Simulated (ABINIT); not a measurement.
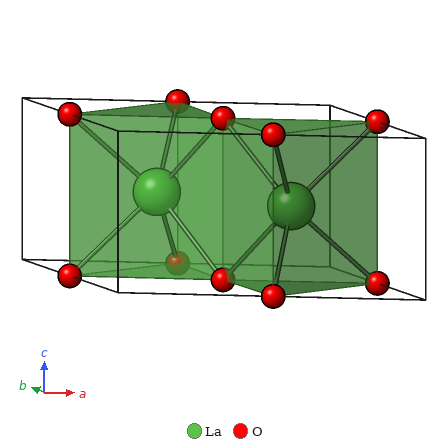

System: La₂O₃, space group P321 (No. 150). The picture shows the conventional cell.

Input of the run:
```
# Datasets: one volume each
ndtset 7
getwfk -1
scalecart1 3*0.9795861087
scalecart2 3*0.9864848297
scalecart3 3*0.9932883884
scalecart4 3*1.0000000000
scalecart5 3*1.0066227096
scalecart6 3*1.0131594038
scalecart7 3*1.0196128224

# Pseudopotentials
pp_dirpath "./"
pseudos "La.GGA_PBE-JTH.xml, O.GGA_PBE-JTH.xml"

# Structure
acell 3*1.0 Angstrom
rprim
     6.3702727145     0.0000000000     0.0000000000
    -3.1851363572     5.5168179998     0.0000000000
     0.0000000000     0.0000000000     3.2898942108
ntypat 2
znucl 57 8
natom 5
typat 1 1 2 2 2
xred
     0.6666666667     0.3333333333     0.4981030000
     0.3333333333     0.6666666667     0.5018970000
     0.5046070000     0.0000000000     0.0000000000
     0.0000000000     0.5046070000     0.0000000000
     0.4953930000     0.4953930000     0.0000000000

# Plane-wave basis
ecut 625.861884 eV
pawecutdg 45.0
pawxcdev 0

# k points
kptopt 1
ngkpt 5 5 8
nshiftk 1
shiftk 0.0 0.0 0.0

# Exchange and correlation
ixc 11

# Bands and occupations
nband 27
occopt 3
tsmear 0.05 eV

# SCF cycle
nstep 100
tolvrs 1.0e-9

# Output
iomode 3
prtwf 1
prtden 0
prteig 0
prtebands 0
enunit 2
```

Launched with:
```bash
abinit run.abi > log 2>&1
```

Computed with ABINIT 10.8.3: plane-wave DFT, no spin polarisation; energies at scaled volumes of the given cell, shape and fractions fixed, counted from the fit's minimum, third-order Birch-Murnaghan fit. Level: PBE.

- k mesh: 5×5×8
- occupations: Fermi–Dirac
- smearing width: 0.05 eV
- potentials: JTH PAW PBE v2.0
- wave cutoff: 625.9 eV
- program settings: ecut fine grid 1224.51 eV

Describe the result: the energy and pressure against volume. The volume takes the values 21.74, 22.20, 22.66, 23.12, 23.59, 24.05, 24.51 Å³/atom.

A third-order Birch–Murnaghan fit gives V0 = 23.25 Å³/atom, B0 = 91.7 GPa and B′ = 4.6. The energy is 32.03 meV/atom at volume 21.74 Å³/atom and 17.73 meV/atom at 24.51 Å³/atom; the lowest computed point is at volume 23.12 Å³/atom (0.20 meV/atom), in a single well. The pressure falls from 7.14 GPa at volume 21.74 Å³/atom to −4.42 GPa at 24.51 Å³/atom, and changes sign near 23.24 Å³/atom.

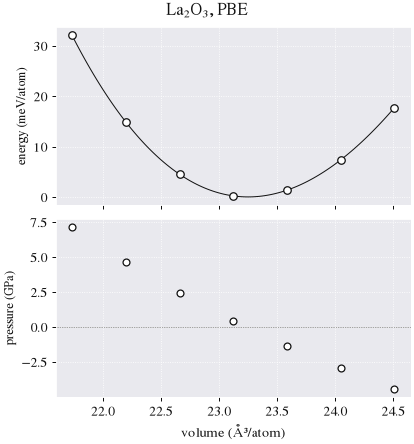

Keep in mind: pressures at fixed basis lie under the slope of the energies; the atomic fractions, and in a volume scan the shape, are frozen while scaling, which makes layered, chain and framework solids too stiff.

The PBE equation of state behind this (5 atoms in its input) took 24 min on one thread of Arm Neoverse V1. The host was shared, so the time is rough.
